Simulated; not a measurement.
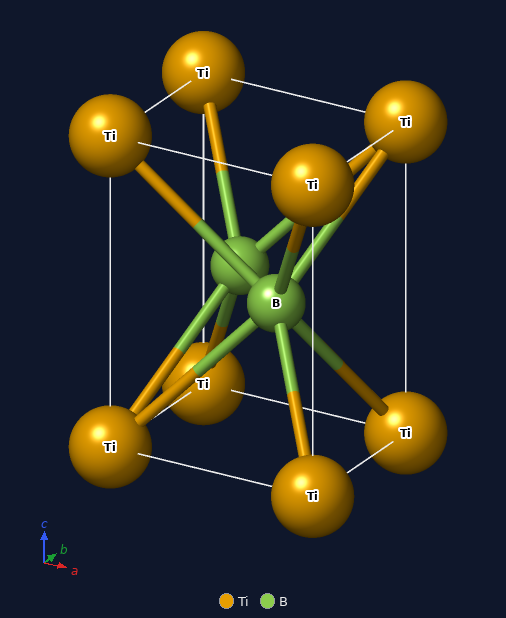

Ball-and-stick drawing of the structure, looking slightly off an axis. The edges of the conventional unit cell are marked. Cell: a = 3.02 Å, b = 3.02 Å, c = 3.19 Å, α = 90.00°, β = 90.00°, γ = 120.00°.

The structure was taken from a structure as deposited in the Crystallography Open Database. Earlier steps of the study may have refined or changed the cell and positions. It went into a calculation with the program.

### State composition, symmetry and coordination.

This is TiB₂. It belongs to space group P6/mmm (No. 191) and has a primitive hexagonal lattice. This arrangement goes by the name AlB₂ type. Content of the cell: 1 Ti, 2 B (Z = 1). Ti is surrounded by twelve B at about 2.4 Å. About every B there are six Ti and three B (about 2.4 Å to Ti, 1.7 Å to B). Not all metal-metal contacts are counted. The bonds build a three-dimensional framework.

The numbers come from DFT PBEsol, scalar-relativistic, plane waves, PAW, using plane waves up to 420 eV, k-point mesh 18×18×14, Gaussian smearing of 0.1 eV, no spin polarisation.

### Predict the gap.

A metal: bands cross the Fermi level.

### Give the Bader charge of each element.

Ti +1.41 e; B -0.70 e.

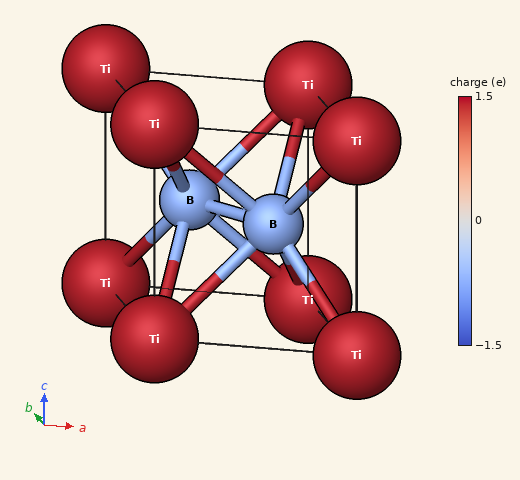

The atoms coloured by those charges. The run's cell of 3 atoms is drawn.

### Is this an equilibrium geometry for the method given?

Yes. All forces vanish to within 0.01 eV/Å. The pressure is 0.0 GPa, close to zero.

Cost: a run of the PBEsol single point behind this (3 atoms in its input) needed 82 s of wall time on one thread of AMD EPYC (Zen 3), with a peak memory of 0.48 GiB. Launch command: `dft run input.yaml --threads 1 --pin off --max-ram 2560MiB --backend cpu --events-out ev --progress --plain --runs-dir out`. The host was shared, and the program was a development build.
